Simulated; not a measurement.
A series of calculations on InRh

Part 1: Vibrations

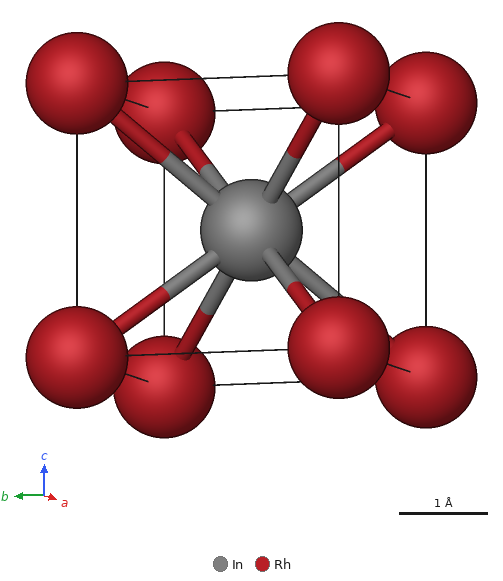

Phonons of solid InRh, space group Pm-3m (No. 221), at the zone centre. The picture is a ball-and-stick view of the cell of the calculation, seen from a free direction.

Theory: DFT LDA, scalar-relativistic, plane waves, PAW. (plane-wave cutoff 420 eV; k-point mesh 14 × 14 × 14; occupations fermi dirac; smearing width 0.15 eV; no spin polarisation)

The frequencies depend somewhat on the k-mesh and the smearing.

List the optical modes.

The calculation's cell holds 2 atoms, so there are 3 optical modes, in 1 level. The optical modes span T₁u. No level is unstable.

| level | symmetry | frequency (cm⁻¹) | activity |
| --- | --- | --- | --- |
| 1 | T₁u | 183 | infrared-active |

In this calculation the crystal has no gap, so free carriers would screen its infrared response.

The modes drawn as arrows (one member of each degenerate set):

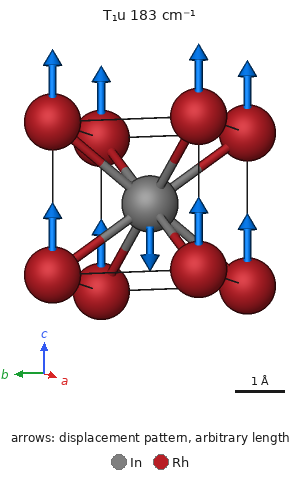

Part 2: Vibrations

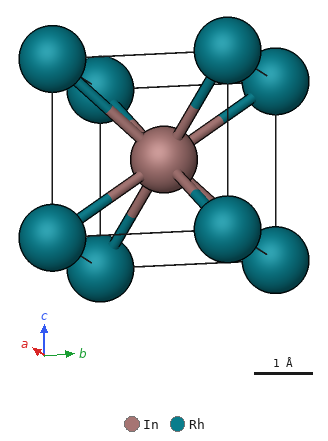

Lattice vibrations of a crystal of InRh at 0.98 times its rest volume, at the zone centre. The picture is a ball-and-stick view of the cell of the calculation, seen from a free direction.

Computed with an electronic-structure code, DFT LDA, scalar-relativistic, plane waves, PAW. (plane-wave cutoff 420 eV; k-point mesh 14 × 14 × 14; occupations fermi dirac; smearing width 0.15 eV; no spin polarisation)

The frequencies depend somewhat on the k-mesh and the smearing.

**Give the spectrum at this point.**

The calculation's cell holds 2 atoms, so there are 3 optical modes, in 1 level. The optical modes span T₁u. No level is unstable.

```tsv
level	symmetry	frequency (cm⁻¹)	activity
1	T₁u	193	infrared-active
```

In this calculation the crystal has no gap, so free carriers would screen its infrared response.

The displacement patterns (one member of each degenerate set):

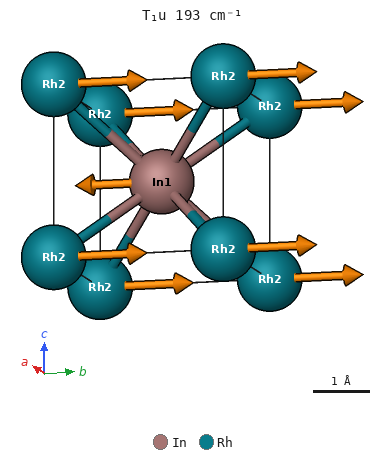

Part 3: Softest mode

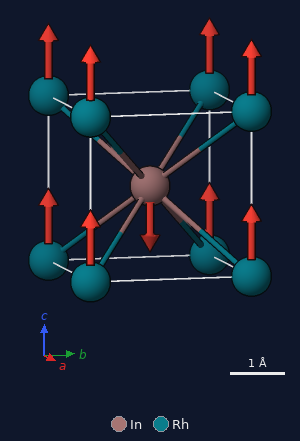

The lowest optical mode of crystalline InRh relaxed at 10 GPa, space group Pm-3m (No. 221), at the zone centre. Displacements are drawn as red arrows; their common scale and sign are arbitrary. The picture is a ball-and-stick view of the cell of the calculation, seen slightly off an axis.

These are results of an electronic-structure code, DFT LDA, scalar-relativistic, plane waves, PAW, not measurements.

Input
```yaml
crystal:
  lattice:
    - [3.11241414, 0.0, 0.0]
    - [0.0, 3.11241414, 0.0]
    - [0.0, 0.0, 3.11241414]
  atoms:
    - { symbol: In, position: [0.5, 0.5, 0.5] }
    - { symbol: Rh, position: [0.0, 0.0, 0.0] }
basis:
  ecutwfc: 420
kpoints:
  mp_grid: { grid: [14, 14, 14] }
hamiltonian:
  xc: lda
scf:
  occupations: { method: fermi_dirac, width: 0.15 }
output:
  eigenvalues: true
phonons:
  method: dfpt
  eigenvectors: true
```

Command:
```bash
dft run input.yaml --threads 1 --pin off --max-ram 3072MiB --backend cpu --events-out ev --progress --plain --runs-dir out
```

The frequencies depend somewhat on the k-mesh and the smearing.

Question: Is this crystal at a minimum with respect to the drawn distortion?

Answer: Yes: this softest mode has a real frequency, and so have all others here. That speaks for this wave vector alone: the rest of the zone isn't judged here. This is the T₁u mode (triply degenerate; one member of the set is drawn) at 206 cm⁻¹, the only optical level, infrared-active by symmetry. The Rh sublattice moves against the In sublattice, along c; the kinetic energy is shared as Rh 53 %, In 47 %. In this calculation the crystal has no gap, so free carriers would screen its infrared response.

Part 4: Softest mode

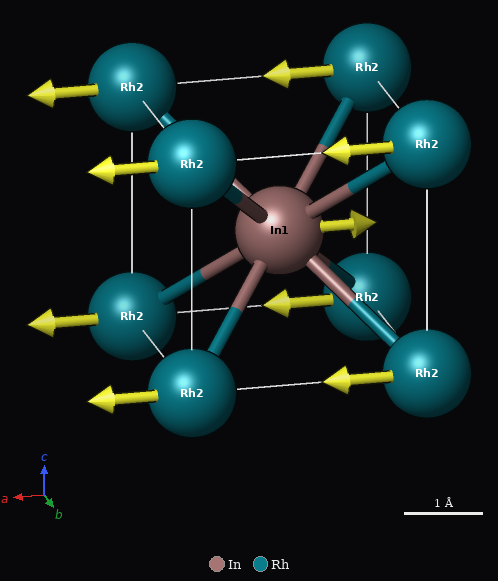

The lowest optical mode of a crystal of InRh relaxed at 3 GPa, space group Pm-3m (No. 221), at the zone centre. Displacements are drawn as yellow arrows; their common scale and sign are arbitrary. A ball-and-stick model of the cell of the calculation, seen from a free direction.

Method: DFT LDA, scalar-relativistic, plane waves, PAW. Settings: plane-wave cutoff 420 eV; k-point mesh 14 × 14 × 14; occupations fermi dirac; smearing width 0.15 eV; target pressure 3 GPa; no spin polarisation.

The frequencies depend somewhat on the k-mesh and the smearing.

**Is this crystal at a minimum with respect to the drawn distortion?**

Yes: this softest mode has a real frequency, and so have all others here. That speaks for this wave vector alone: the rest of the zone isn't judged here. This is the T₁u mode (triply degenerate; one member of the set is drawn) at 191 cm⁻¹, the only optical level, infrared-active by symmetry. The Rh sublattice moves against the In sublattice, along a; the kinetic energy is shared as Rh 53 %, In 47 %. In this calculation the crystal has no gap, so free carriers would screen its infrared response.

Run times: 4 timed runs behind this (LDA phonon) took 42 to 55 s of wall time each, on one thread of Arm Neoverse V1 or Arm Neoverse V2. The hosts were shared with other jobs. The program was a development build.
